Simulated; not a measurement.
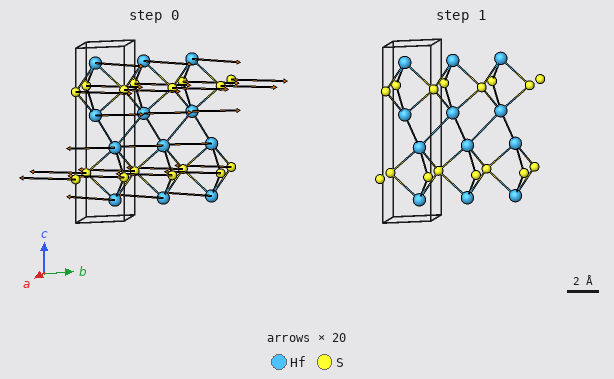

The structure of crystalline Hf2S (set up in Cmcm) before (left) and after (right) a relaxation, at one scale. The orange arrows give the displacements (the part carried along by the change of the cell is left out), magnified 20 times.

Style: ball-and-stick. Shown: the cell of the calculation, repeated 1 × 3 × 1 with one cell outlined, slightly off an axis.

Case: uniaxial strain along a of +3.0 %; b, c and atoms relaxed.

Computed with an electronic-structure code, DFT r2SCAN, scalar-relativistic, plane waves, PAW. Settings: plane-wave cutoff 500 eV; k-point mesh 12 × 12 × 4; occupations gaussian; smearing width 0.1 eV; no spin polarisation; cell relaxed at fixed a, angles; force threshold 0.008 eV/Å; at most 40 steps.

Q: Describe what moved and what it gained.

A: The run was cut off at its time limit before the relaxation converged, so the last structure is only a point on the way. Over 0 accepted moves (1 points after the start) the energy rises by 21.7 meV per atom. Largest force component: 0.18 eV/Å at the start, 0.37 eV/Å at the end. The pressure goes from −1.56 to −1.79 GPa. The line search rejected the trial step at point 1 of the run, counted from 0. The largest moves relative to the cell, 0.19 Å, are those of S atoms. Largest moves by element: S 0.19 Å, Hf 0.17 Å. The drawn cell changes at constant volume: a unchanged at 3.483 Å, b 3.388 → 3.370 Å (−0.5 %), c 11.653 → 11.712 Å (+0.5 %). Near-neighbour distances that change, for instance: Hf–Hf 3.036 → 3.269 Å, Hf–Hf 3.071 → 3.002 Å, Hf–Hf 3.388 → 3.370 Å, Hf–S 2.607 → 2.621 Å. Among the angles between lasting bonds that change: Hf–Hf–S 105.9° → 111.7°, Hf–Hf–S 105.9° → 111.4°, Hf–Hf–S 171.7° → 175.5°. Within 0.06 Å the space group is Cmcm at the start and Cmcm at the end; at a tighter tolerance it can be lower. The run took 4.3 min on 1 thread of Intel(R) Xeon(R) 6975P-C (Granite Rapids), with other jobs on the host, peak memory 1.7 GiB.
